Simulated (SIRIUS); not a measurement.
**Energy of TaP along an even scaling of the cell**

System: TaP (I4₁md, 4 atoms in the cell).
Method: Kohn-Sham DFT of a periodic cell, PBEsol, dojo-sr-pbesol-0.4.1-standard, no spin polarisation (SIRIUS 7.12.0).

The 7 runs differ only in the geometry, by an even scaling of the cell at fixed fractional positions. The structure derives from a Materials Project entry.

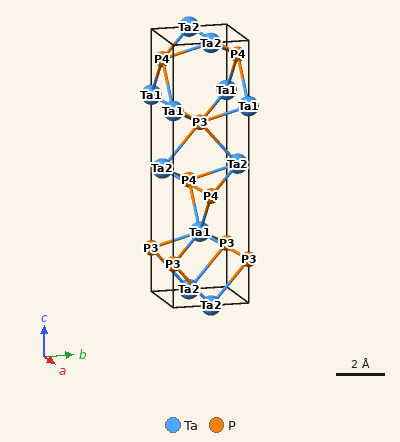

Figure 1. The structure of run 4 (ball-and-stick view of the cell 2 times as large as that of the calculation, set on its symmetry axes, seen slightly off an axis; atoms are numbered from 1 in the order of the input). An atom can appear more than once, as a periodic image.

## Input of run 4
```
{
  "control": {
    "processing_unit": "cpu",
    "verbosity": 2,
    "num_bands_to_print": 27,
    "print_forces": true,
    "print_stress": true
  },
  "parameters": {
    "electronic_structure_method": "pseudopotential",
    "xc_functionals": ["XC_GGA_X_PBE_SOL", "XC_GGA_C_PBE_SOL"],
    "gk_cutoff": 7.7,
    "pw_cutoff": 15.4,
    "ngridk": [11, 11, 11],
    "shiftk": [0, 0, 0],
    "smearing": "fermi_dirac",
    "smearing_width": 0.0018374661,
    "num_bands": 27,
    "num_mag_dims": 0,
    "num_dft_iter": 100,
    "energy_tol": 1e-08,
    "density_tol": 1e-06
  },
  "iterative_solver": {
    "type": "davidson",
    "min_tolerance": 1e-10
  },
  "mixer": {
    "type": "anderson",
    "beta": 0.7,
    "max_history": 8
  },
  "settings": {
    "tol_ne": 1e-10,
    "pseudo_grid_cutoff": 6.5
  },
  "unit_cell": {
    "lattice_vectors": [
      [-3.1416689263, 3.1416689263, 10.772755142407],
      [3.1416689263, -3.1416689263, 10.772755142407],
      [3.1416689263, 3.1416689263, -10.772755142407]
    ],
    "atom_coordinate_units": "lattice",
    "atom_types": ["Ta", "P"],
    "atom_files": {
      "P": "P.json",
      "Ta": "Ta.json"
    },
    "atoms": {
      "Ta": [
        [0.74958442, 0.74958442, 0.0],
        [0.49958442, 0.99958442, 0.5]
      ],
      "P": [
        [0.16641757, 0.16641757, 0.0],
        [0.91641757, 0.41641757, 0.5]
      ]
    }
  }
}
```

Command:
```bash
upf_to_json P.upf
upf_to_json Ta.upf
OMP_NUM_THREADS=4 sirius.scf --input=sirius.json --output=out.json --task=0
```

Run 2 differs from it as follows:
```diff
-      [-3.1416689263, 3.1416689263, 10.772755142407],
-      [3.1416689263, -3.1416689263, 10.772755142407],
-      [3.1416689263, 3.1416689263, -10.772755142407]
+      [-3.099208735768, 3.099208735768, 10.627159522429],
+      [3.099208735768, -3.099208735768, 10.627159522429],
+      [3.099208735768, 3.099208735768, -10.627159522429]
```

## Results, with one run withheld

| run | volume per atom (Å³) | free energy per atom, from the lowest run given (meV) | pressure (GPa) |
| --- | --- | --- | --- |
| 1 | 14.811 | 19.23 | 10.07 |
| 2 | 15.126 | ? | ? |
| 3 | 15.441 | 0.00 | 0.05 |
| 4 | 15.756 | 4.17 | −4.22 |
| 5 | 16.071 | 16.30 | −8.06 |
| 6 | 16.386 | 35.58 | −11.50 |
| 7 | 16.702 | 61.28 | −14.60 |

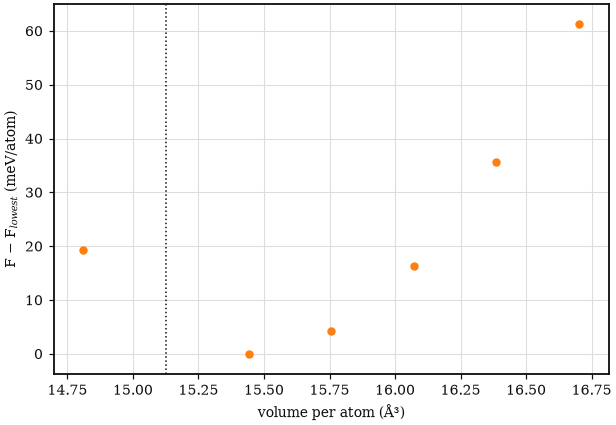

Figure 2. Free energy per atom of the runs given; the dotted line marks run 2.

What should run 2 give?

A cubic polynomial in V^(−2/3) (the Birch–Murnaghan form), fitted to the 6 runs given, misses them by at most 0.02 meV per atom. With x = V^(−2/3) − 0.15854 Å⁻², it reads F = 6.7173 − 4959.4 x + 9.1102e+05 x² + 1.0914e+06 x³ (meV per atom). At run 2 it gives 4.66 meV per atom, and the run itself gives 4.69. The slope of the fit gives a pressure −dF/dV of 4.80 GPa there, and the run prints 4.79 GPa. The fit has its minimum at 15.444 Å³ per atom, where V d²F/dV² gives 221 GPa. Cell shape and fractional positions are held, so this is the stiffness under even scaling; the relaxed bulk modulus wasn't computed.

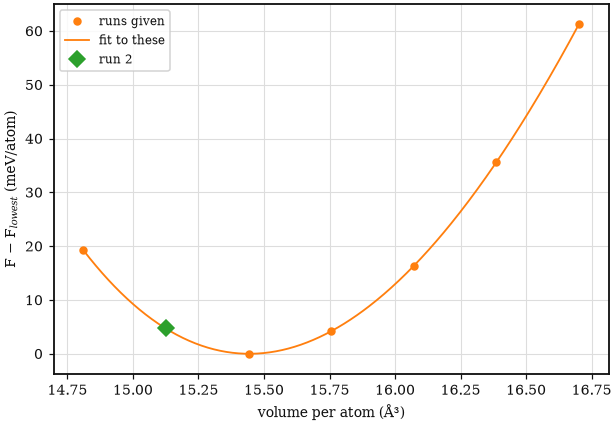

Figure 3. The fit and the withheld run.

## Some lines of the output (run 2)
```
[...]
[find] Free energy (E-TS)             :    -144.15702472 (Ha),    -288.31404945 (Ry)
[find] Efermi                         :       0.60629709
[find] Total energy                   :    -144.15688074 (Ha),    -288.31376148 (Ry)
[find] Free energy (E-TS)             :    -144.15702483 (Ha),    -288.31404966 (Ry)
[find] Efermi                         :       0.60629127
[find] Total energy                   :    -144.15688078 (Ha),    -288.31376156 (Ry)
[find] Free energy (E-TS)             :    -144.15702487 (Ha),    -288.31404974 (Ry)
[find] Efermi                         :       0.60629135
[find] Total energy                   :    -144.15688079 (Ha),    -288.31376157 (Ry)
[find] Free energy (E-TS)             :    -144.15702488 (Ha),    -288.31404977 (Ry)
[find] Efermi                         :       0.60628960
[find] Total energy                   :    -144.15688079 (Ha),    -288.31376158 (Ry)
[find] Free energy (E-TS)             :    -144.15702489 (Ha),    -288.31404977 (Ry)
[find] Efermi                         :       0.60628908
```

Notes: Spin–orbit coupling is left out, which matters for Ta.

Run times: 7 timed runs behind this (PBEsol single point; inputs of 4 atoms) needed 86 s to 1.7 min of wall time each (median 98 s), on 4 threads of Intel Xeon 6975P-C (Granite Rapids). The hosts were shared, so the times are rough.
